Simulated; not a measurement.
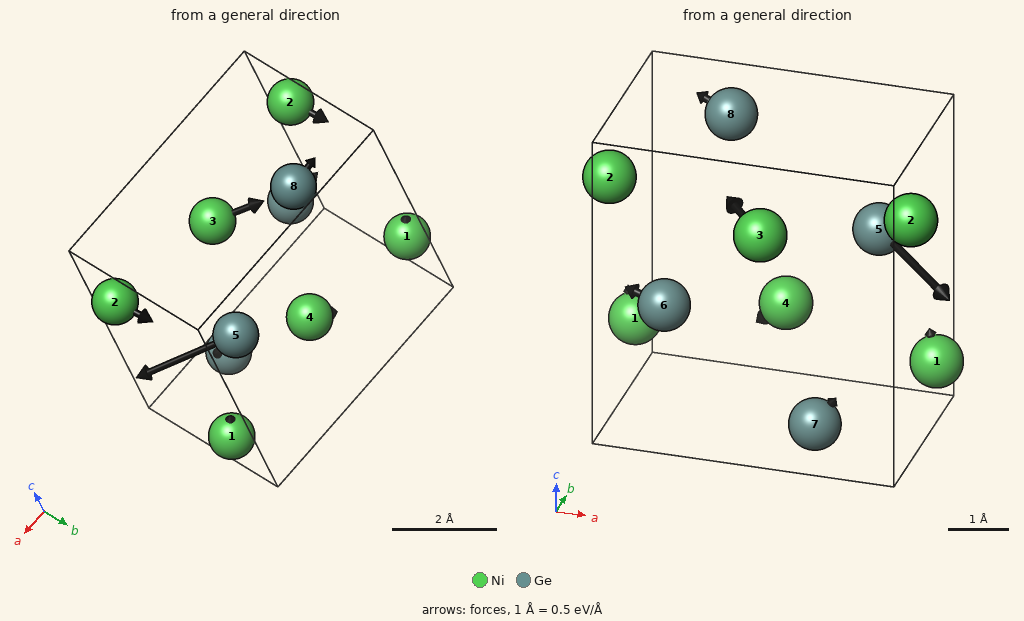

Spheres-only representation of a periodic structure, projected from two general directions. The parallelepiped is the simulation cell. The arrows are the computed forces on the atoms.

System: NiGe. Computational set-up: DFT PBEsol, scalar-relativistic, plane waves, PAW, a basis cut at 420 eV, an 8×12×8 k-point grid, Gaussian smearing of 0.15 eV, no spin polarisation (a spin-restricted run, not always the ground state).

Is this an equilibrium geometry?

No. The atoms still feel forces of up to about 0.89 eV/Å, far above a usual threshold of 0.01 to 0.03 eV/Å.

Which atom is pushed hardest?

Ge5, about 0.89 eV/Å.

Starting structure: a structure as deposited in the Crystallography Open Database. The cell was then strained or its atoms displaced on purpose. The program was used for an electronic-structure calculation on it.

Time and hardware: the PBEsol single point behind this (8 atoms in its input) took 46 s of wall time on 2 threads of AMD EPYC 9R45 (Zen 5), with a peak memory of 2.2 GiB. The host was shared with other jobs. The program was a development build.
